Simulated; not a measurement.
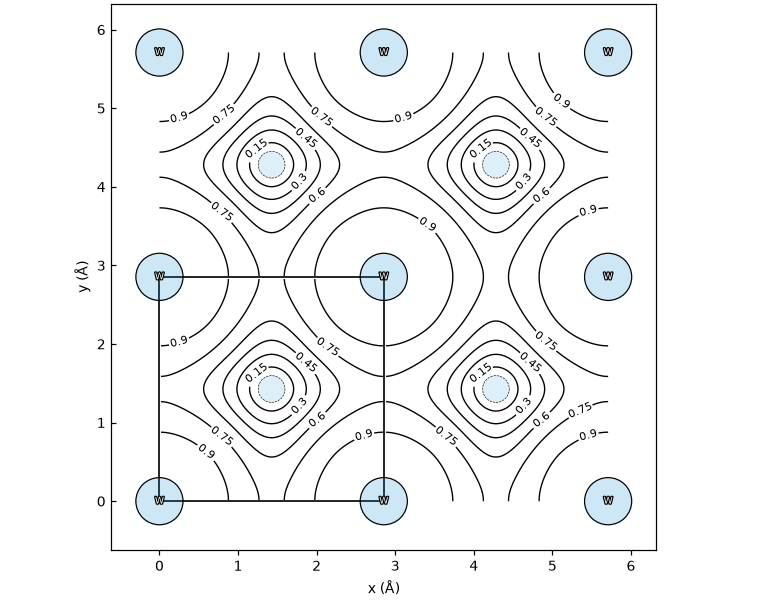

Energy landscape of Ga on a W(100) slab cut from the Fm-3m phase, its upper half relaxed before the scan (12 atoms of substrate and one adsorbate in a 2 × 2 cell). Ga is moved over the surface cell; relaxed at each place: the height of the adsorbate's atoms; substrate rigid; the origin of the map has the adsorbate above W9. Places are given modulo a cell vector. The map is drawn in real space over the plane of the surface. The scan uses a 6 × 6 grid; 10 points were computed and 26 follow by symmetry. Places are given in fractions of the 1 × 1 surface cell. Energies: eV, counted from the lowest grid point. These are results of an electronic-structure code, DFT PBE, scalar-relativistic, plane waves, PAW, not measurements. Settings: cutoff 420 eV, k-mesh 5×5×1, gaussian smearing 0.1 eV, no spin polarisation.

The picture shows contour lines labelled in eV, labelled circles for the atoms of the top layer and small ones for the second layer, the outline of one cell of the 2 × 2 shown. Between grid points the surface is interpolated. 

> Describe this landscape.

The lowest grid point is at a fourfold hollow over a second-layer W atom, (3/6, 3/6) of the cell vectors. No other kind of well shows on this grid. The highest grid point, the top site over a surface W atom, (0/6, 0/6) of the cell vectors, lies 1.02 eV above the lowest. On the interpolated surface the easiest way out of the lowest well to its copy in the next cell or period passes a barrier of about 0.73 eV. At the lowest point the adsorbate has 4 W at 2.66 Å as nearest neighbours, at the highest 1 W at 2.57 Å. Its relaxed height above the top atom is 1.73 Å at the lowest and 2.57 Å at the highest point.

Each point was launched as `dft run input.yaml --threads 4 --pin off --max-ram 12288MiB --backend cpu --events-out ev --progress --plain --runs-dir out`. Time for the 10 points that were run: 15 min on 4 threads of Arm Neoverse N1 (shared host).

PAW datasets: the set soft_1.
